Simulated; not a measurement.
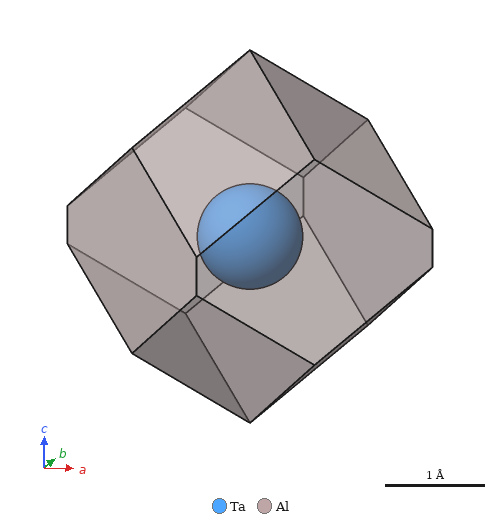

Voronoi–Dirichlet polyhedron, computed geometrically; every face belongs to one neighbour and no atomic radii are used. Central atom: Ta (2a) in TaAl₃; faces take the colour of the neighbour behind them. Geometry: the structure of a calculation's input, shown in its standard cell.

TaAl3, space group I4/mmm (No. 139), a = 3.834 Å, b = 3.834 Å, c = 8.503 Å, α = 90.00°, β = 90.00°, γ = 90.00°

| site | Wyckoff | x | y | z |
| --- | --- | --- | --- | --- |
| Ta | 2a | 0.0000 | 0.0000 | 0.0000 |
| Al1 | 2b | 0.5000 | 0.5000 | 0.0000 |
| Al2 | 4d | 0.0000 | 0.5000 | 0.2500 |

**Give the Voronoi index ⟨n3,n4,n5,n6,…⟩ (numbers of faces with 3, 4, 5, 6 … edges).**

12 faces, index ⟨0,8,0,4⟩: an elongated dodecahedron.

**Which neighbours share a face with the central atom?**

12 Al (100 % of the solid angle).

Time and hardware: the calculation behind this (4 atoms in its input) took 1.9 min of wall time on one thread (processor not recorded). The program was a development build.
